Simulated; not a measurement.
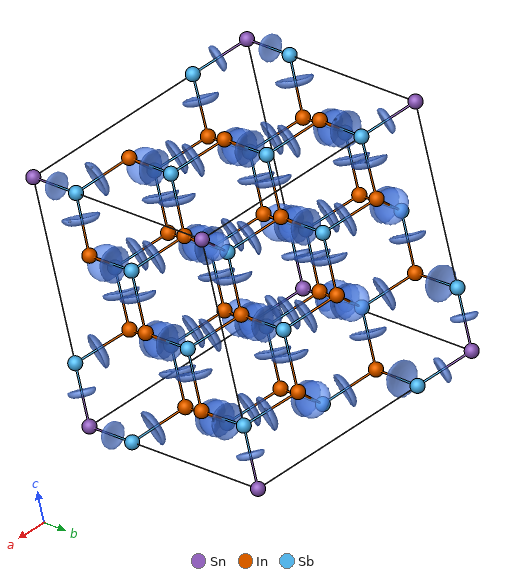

In$_{15}$SnSb$_{16}$ (cell with a defect). Isosurface of the electron localisation function at 0.6 (blue), seen at an oblique angle. Only the valence region is drawn (cores and ρ < 0.01 e/Å³ removed). Sticks mark near contacts.

Computed without spin polarisation.

The calculation used an electronic-structure code, DFT PBE, scalar-relativistic, plane waves, PAW.

Core electrons are frozen (PAW), and the valence fields are smoothed inside the atomic spheres.

```yaml
crystal:
  lattice:
    - [6.63322, 6.63322, 6.63322]
    - [-6.63322, 6.63322, -6.63322]
    - [-6.63322, -6.63322, 6.63322]
  atoms:
    - { symbol: Sn, position: [0.00000, 0.00000, 0.00000] }
    - { symbol: In, position: [0.00000, 0.74746, 0.24874] }
    - { symbol: In, position: [0.24874, 0.74746, 0.00000] }
    - { symbol: In, position: [0.00000, 0.50000, 0.50000] }
    - { symbol: In, position: [0.25254, 0.50127, 0.25254] }
    - { symbol: In, position: [0.50000, 0.50000, 0.00000] }
    - { symbol: In, position: [0.00000, 0.24874, 0.74746] }
    - { symbol: In, position: [0.25254, 0.25254, 0.50127] }
    - { symbol: In, position: [0.50127, 0.25254, 0.25254] }
    - { symbol: In, position: [0.74746, 0.24874, 0.00000] }
    - { symbol: In, position: [0.24874, 0.00000, 0.74746] }
    - { symbol: In, position: [0.50000, 0.00000, 0.50000] }
    - { symbol: In, position: [0.74746, 0.00000, 0.24874] }
    - { symbol: In, position: [0.49873, 0.75126, 0.75126] }
    - { symbol: In, position: [0.75126, 0.75126, 0.49873] }
    - { symbol: In, position: [0.75126, 0.49873, 0.75126] }
    - { symbol: Sb, position: [0.25348, 0.00000, 0.00000] }
    - { symbol: Sb, position: [0.25043, 0.74960, 0.25043] }
    - { symbol: Sb, position: [0.49917, 0.74957, 0.00000] }
    - { symbol: Sb, position: [0.25040, 0.50083, 0.50083] }
    - { symbol: Sb, position: [0.50083, 0.50083, 0.25040] }
    - { symbol: Sb, position: [0.74957, 0.49917, 0.00000] }
    - { symbol: Sb, position: [0.25043, 0.25043, 0.74960] }
    - { symbol: Sb, position: [0.50083, 0.25040, 0.50083] }
    - { symbol: Sb, position: [0.74960, 0.25043, 0.25043] }
    - { symbol: Sb, position: [0.00000, 0.25348, 0.00000] }
    - { symbol: Sb, position: [0.49917, 0.00000, 0.74957] }
    - { symbol: Sb, position: [0.74957, 0.00000, 0.49917] }
    - { symbol: Sb, position: [0.00000, 0.00000, 0.25348] }
    - { symbol: Sb, position: [0.74652, 0.74652, 0.74652] }
    - { symbol: Sb, position: [0.00000, 0.74957, 0.49917] }
    - { symbol: Sb, position: [0.00000, 0.49917, 0.74957] }
```

Where are the electrons localised?

The ELF exceeds this value in 60 regions between bonded In–Sb atoms and four regions between bonded Sb–Sn atoms, counted in one cell of 32 atoms. Regions shared between cells count once.

Values along some short contacts:
In–Sb (2.86 Å): the ELF peaks at about 0.65 between the atoms. Sn–Sb (2.91 Å): the ELF peaks at about 0.65 between the atoms.

Does the calculation give a band gap?

It is gapless in this calculation (a metal or semimetal).

Cost: the PBE relaxation behind this (32 atoms in its input) needed 2.5 min on 4 threads of AMD EPYC 7B13 (Zen 3), with a peak memory of 5.1 GiB. Launch command: `dft run input.yaml --threads 4 --pin off --max-ram 10240MiB --backend cpu --events-out ev --progress --plain --runs-dir out`. The host was shared, so the time is rough. The program was a development build.
